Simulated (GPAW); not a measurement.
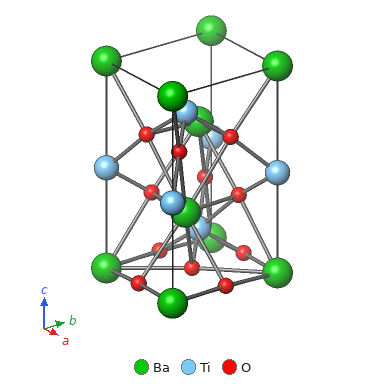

System: BaTiO₃, space group R3m (No. 160). The picture shows the conventional cell.

The given structure:
```cif
data_structure
_symmetry_space_group_name_H-M 'P 1'
_symmetry_Int_Tables_number 1
_cell_length_a 4.0042
_cell_length_b 4.0042
_cell_length_c 4.0042
_cell_angle_alpha 89.837
_cell_angle_beta 89.837
_cell_angle_gamma 89.837
_cell_volume 64.20
loop_
_atom_site_label
_atom_site_type_symbol
_atom_site_fract_x
_atom_site_fract_y
_atom_site_fract_z
_atom_site_occupancy
Ba1 Ba 0.00000 0.00000 0.00000 1
Ti1 Ti 0.48450 0.48450 0.48450 1
O1 O 0.50860 0.01750 0.50860 1
O2 O 0.01750 0.50860 0.50860 1
O3 O 0.50860 0.50860 0.01750 1
```

How it was computed, with GPAW 26.7.0: PAW DFT in plane waves, on a grid or in atomic orbitals, no spin polarisation; energies at scaled volumes of the given cell, shape and fractions fixed, counted from the fit's minimum, third-order Birch-Murnaghan fit. Level: PBEsol.

k mesh 5×5×5; occupations Fermi–Dirac; smearing width 0.05 eV; potentials PAW data sets made by gpaw setup for the functional; wave cutoff 800 eV; program settings basis pw.

Predict the energy and pressure against volume. The volume takes the values 12.07, 12.33, 12.58, 12.84, 13.10, 13.35, 13.61 Å³/atom.

A third-order Birch–Murnaghan fit gives V0 = 12.88 Å³/atom, B0 = 172 GPa and B′ = 4.5. The energy is 30.80 meV/atom at volume 12.07 Å³/atom and 20.13 meV/atom at 13.61 Å³/atom; the lowest computed point is at volume 12.84 Å³/atom (0.06 meV/atom), and no other minimum shows. The pressure falls from 12.68 GPa at volume 12.07 Å³/atom to −8.61 GPa at 13.61 Å³/atom, and changes sign near 12.86 Å³/atom.

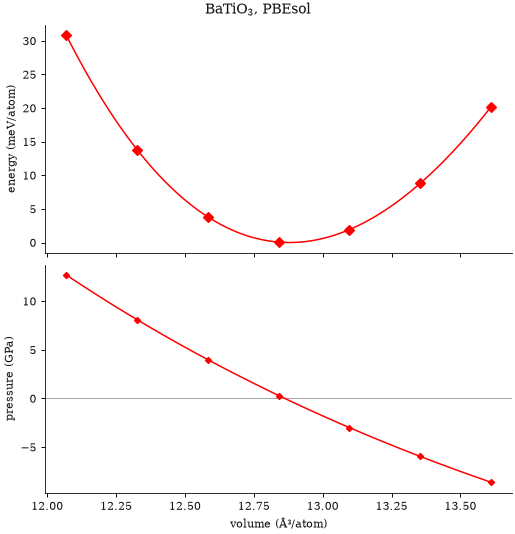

Keep in mind: the atomic fractions, and in a volume scan the shape, are frozen while scaling, which makes layered, chain and framework solids too stiff.

Cost: the PBEsol equation of state behind this (5 atoms in its input) needed 5.4 min (wall time) on one thread of Intel Xeon Platinum 8375C (Ice Lake). The host was shared with other jobs.
